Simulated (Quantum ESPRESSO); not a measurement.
## A series of single points on Ti

System: Ti (P6₃/mmc, 2 atoms in the cell).
Method: Kohn-Sham DFT of a periodic cell, r2SCAN, SG15 PBE 1.2, no spin polarisation (Quantum ESPRESSO 7.5).

The 7 runs differ only in the geometry, by an even scaling of the cell at fixed fractional positions. The structure derives from an entry of the Crystallography Open Database.

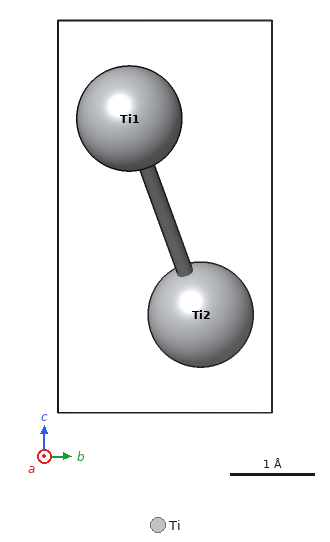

Figure 1. The structure of run 4 (ball-and-stick view of the cell of the calculation, along the a axis; atoms are numbered from 1 in the order of the input). An atom can appear more than once, as a periodic image.

**Input of run 4**
```
&CONTROL
  calculation = 'scf'
  prefix = 'pwscf'
  outdir = './tmp'
  pseudo_dir = './pseudo'
  tstress = .true.
  disk_io = 'nowf'
/
&SYSTEM
  ibrav = 0
  nat = 2
  ntyp = 1
  ecutwfc = 70
  nbnd = 19
  input_dft = 'r2scan'
  occupations = 'smearing'
  smearing = 'fd'
  degauss = 0.00367493
  nosym = .true.
  nr1 = 36
  nr2 = 36
  nr3 = 60
/
&ELECTRONS
  conv_thr = 1d-08
  electron_maxstep = 120
  mixing_beta = 0.5
/
ATOMIC_SPECIES
Ti    47.8670 Ti_ONCV_PBE-1.2.upf
CELL_PARAMETERS angstrom
   2.9500000000    0.0000000000    0.0000000000
  -1.4750000000    2.5547749412    0.0000000000
   0.0000000000    0.0000000000    4.6800000000
ATOMIC_POSITIONS crystal
Ti     0.6666666667    0.3333333333    0.7500000000
Ti     0.3333333333    0.6666666667    0.2500000000
K_POINTS automatic
8 8 4 0 0 0
```

Command:
```bash
OMP_NUM_THREADS=1 mpirun -n 2 pw.x -nk 2 -in pw.in > pw.out
```

Run 6 differs from it as follows:
```diff
-   2.9500000000    0.0000000000    0.0000000000
-  -1.4750000000    2.5547749412    0.0000000000
-   0.0000000000    0.0000000000    4.6800000000
+   2.9888202413    0.0000000000    0.0000000000
+  -1.4944101206    2.5883942563    0.0000000000
+   0.0000000000    0.0000000000    4.7415860099
```

**Results, with one run withheld**

| run | volume per atom (Å³) | free energy per atom, from the lowest run given (meV) | pressure (GPa) |
| --- | --- | --- | --- |
| 1 | 16.577 | 12.19 | 5.53 |
| 2 | 16.930 | 3.12 | 2.71 |
| 3 | 17.283 | 0.00 | 0.13 |
| 4 | 17.636 | 2.32 | −2.23 |
| 5 | 17.988 | 9.60 | −4.39 |
| 6 | 18.341 | ? | ? |
| 7 | 18.694 | 37.40 | −8.15 |

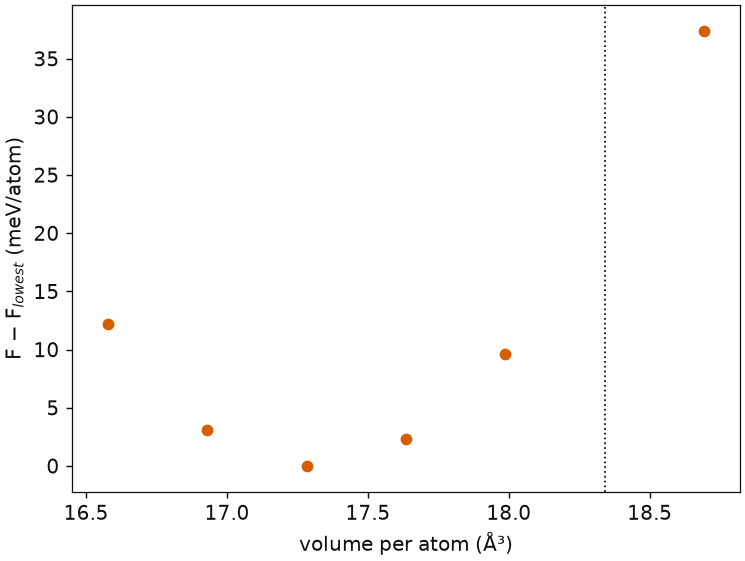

Figure 2. Free energy per atom of the runs given; the dotted line marks run 6.

Estimate the energy of run 6 from the others.

A cubic polynomial in V^(−2/3) (the Birch–Murnaghan form), fitted to the 6 runs given, misses them by at most 0.01 meV per atom. With x = V^(−2/3) − 0.14838 Å⁻², it reads F = 0.78295 − 1442.5 x + 6.5846e+05 x² − 1.2259e+06 x³ (meV per atom). At run 6 it gives 21.42 meV per atom, and the run itself gives 21.43. The slope of the fit gives a pressure −dF/dV of −6.34 GPa there, and the run prints −6.35 GPa. The fit has its minimum at 17.303 Å³ per atom, where V d²F/dV² gives 120 GPa. Cell shape and fractional positions are held, so this is the stiffness under even scaling; the relaxed bulk modulus wasn't computed.

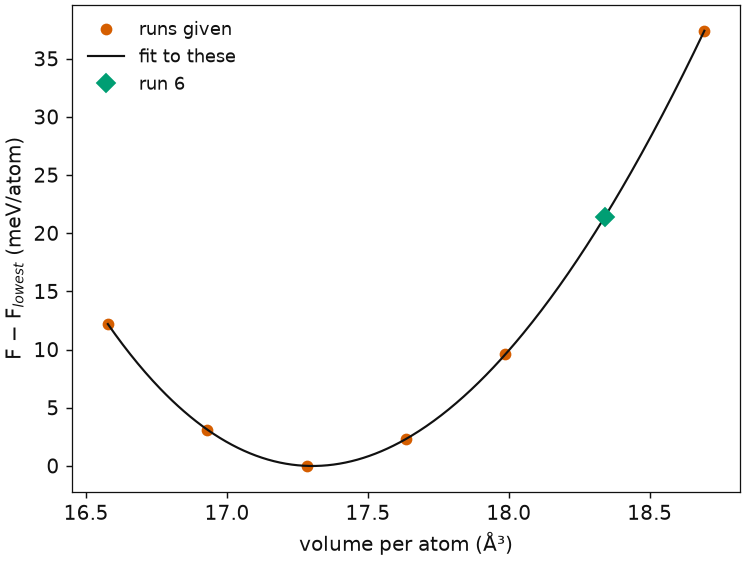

Figure 3. The fit and the withheld run.

**Some lines of the output (run 6)**
```
[...]
     total energy              =    -230.74629879 Ry
     total energy              =    -230.79575892 Ry
     total energy              =    -230.79641596 Ry
     total energy              =    -230.79652503 Ry
     total energy              =    -230.79653591 Ry
     total energy              =    -230.79653849 Ry
     total energy              =    -230.79653883 Ry
     total energy              =    -230.79653889 Ry
     total energy              =    -230.79653892 Ry
     the Fermi energy is    12.7831 ev
!    total energy              =    -230.79653893 Ry
     The total energy is F=E-TS. E is the sum of the following terms:
     Computing stress (Cartesian axis) and pressure
          total   stress  (Ry/bohr**3)                   (kbar)     P=      -63.54
```

Notes: Further notes kept with the run: potentials made for another functional. Points of doubt noted for this run: coarse mesh; potentials made for another functional.

Run times: 7 timed runs behind this (r2SCAN single point; inputs of 2 atoms) took 79 to 94 s of wall time each (median 85 s), on 2 MPI ranks of AMD EPYC 9R45 (Zen 5). The hosts were shared with other jobs.
